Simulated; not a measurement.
Given this structure:

```xyz
7
Lattice="2.4656 0.0000 0.0000 -1.2328 2.1342 0.0000 0.0000 0.0000 25.7843" Properties=species:S:1:pos:R:3 pbc="T T T"
C     1.2328    0.7115    9.2300
C     0.0000    1.4226    9.2300
C     0.0000    0.7115   12.6221
C     1.2328    1.4226   12.6221
C     1.2328    0.7115   16.0143
C     0.0000    1.4226   16.0143
C     0.0000    0.0000   16.5543
```

Characterise the structure given above.

Answer. The element is carbon. The cell holds seven atoms. Numbers of contacts at bonding distance: C 3 to 6 (mean 4.3). The contacts within bonding distance build C layers parallel to (001).

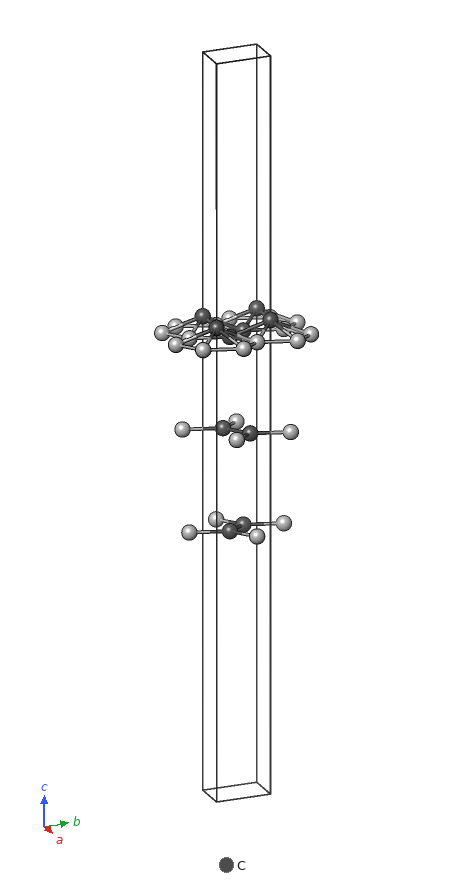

Ball-and-stick representation of a periodic structure, projected slightly off an axis. The simulation cell is drawn as a box. Neighbours across the faces are drawn wherever a bond reaches them, in fainter colours. Colours: carbon dark grey.

The structure was taken from a structure based on an entry of the Crystallography Open Database, from which, or from its relaxed cell, a slab was cut and an adsorbate added. Earlier steps of the study may have refined or changed the cell and positions. It was set up as input for a calculation with the program.

Run time: the PBE+D3(BJ) relaxation behind this (7 atoms in its input) was stopped at its time limit after 13 min of wall time on one thread of Arm Neoverse V2, with a peak memory of 0.5 GiB. Launch command: `dft run input.yaml --threads 1 --pin off --max-ram 2560MiB --backend cpu --events-out ev --progress --plain --runs-dir out`. The host was shared, and the program was a development build.
